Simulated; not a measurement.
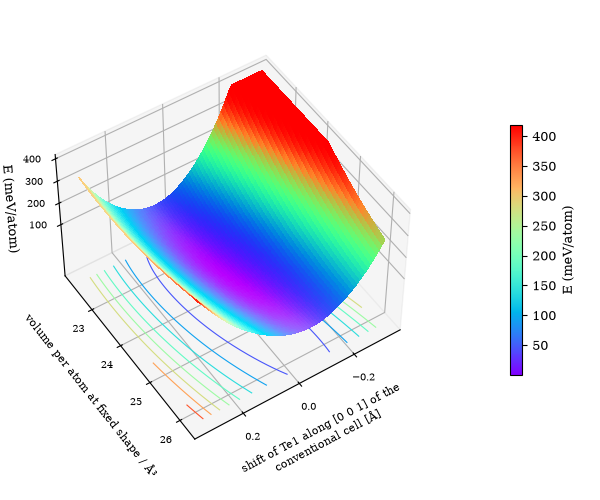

Energy landscape of Te₂Pt (P-3m1, No. 164; 3 atoms in the cell). The energy is mapped over a free internal coordinate and the cell. Coordinates scanned: (1) shift of Te1 along [0 0 1] of the conventional cell, Cartesian (0 0 1), its symmetry partners moved as symmetry demands (measured in the relaxed cell); (2) volume per atom at fixed shape. Nothing is relaxed (all other coordinates fixed). The scan uses a 7 × 7 grid. Points are written as (first, second). Energies: meV/atom, counted from the lowest grid point. Method: DFT PBEsol, scalar-relativistic, plane waves, PAW. Settings: cutoff 420 eV, k-mesh 12×12×8 in the order of the run's cell vectors, gaussian smearing 0.15 eV, no spin polarisation.

In the figure: a relief with its contours projected below, the highest walls cut off. Between grid points the surface is interpolated. 

Describe this landscape.

The lowest grid point is at (0.000 Å, 24.26 Å³). It is the only kind of minimum in the scanned range. The highest grid point, (−0.323 Å, 22.32 Å³), lies 790 meV/atom above the lowest.

Time for the 49 points that were run: 9.6 min on 1 thread of Arm Neoverse V2, with other jobs on the host.
